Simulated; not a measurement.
```
CELL_PARAMETERS angstrom
-4.29824 4.29824 4.29824
4.29824 4.29824 -4.29824
-4.29824 -4.29824 -4.29824
ATOMIC_POSITIONS crystal
Cu 0.50000 0.00000 0.25000
Cu 0.00000 0.50000 0.25000
Cu 0.00000 0.00000 0.75000
Cu 0.50000 0.50000 0.75000
Cu 0.75000 0.00000 0.00000
Cu 0.25000 0.50000 0.00000
Cu 0.25000 0.00000 0.50000
Cu 0.75000 0.50000 0.50000
Cu 0.50000 0.25000 0.00000
Cu 0.00000 0.75000 0.00000
Cu 0.00000 0.25000 0.50000
Cu 0.50000 0.75000 0.50000
Cu 0.25000 0.75000 0.75000
Cu 0.75000 0.25000 0.75000
Cu 0.75000 0.75000 0.25000
Cu 0.25000 0.25000 0.25000
O 0.00000 0.50000 0.50000
O 0.50000 0.00000 0.50000
O 0.50000 0.50000 0.00000
O 0.00000 0.00000 0.00000
O 0.50000 0.00000 0.00000
O 0.00000 0.50000 0.00000
O 0.00000 0.00000 0.50000
O 0.50000 0.50000 0.50000
```

Space group Pn-3m; computed without spin polarisation.

These are results of an electronic-structure code, DFT PBE, scalar-relativistic, plane waves, PAW, not measurements.

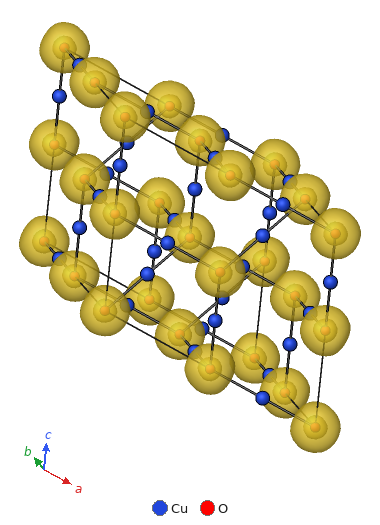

Cu₂O. Isosurface of the electron localisation function at 0.7 (yellow), seen slightly off an axis. Core shells and regions of very low density are left out. Sticks mark near contacts.

**Identify the bonds, lone pairs and shells in this picture.**

The surface consists of eight regions wrapped around O (the valence shell of each), counted in one cell of 24 atoms. Any copies at cell faces, edges or corners count once. Profiles from the grid: Cu–O (1.86 Å): the ELF peaks at about 0.85 in the valence shell of O, 0.6 Å from its nucleus, and is about 0.20 at the midpoint; no shared electron pair shows on this line.

Run time: the PBE single point behind this (24 atoms in its input) needed 9 s of wall time on 4 threads of Arm Neoverse V1, with a peak memory of 1.3 GiB. The command was `dft run input.yaml --threads 4 --pin off --max-ram 10240MiB --backend cpu --events-out ev --progress --plain --runs-dir out`. The host was shared, and the program was a development build.
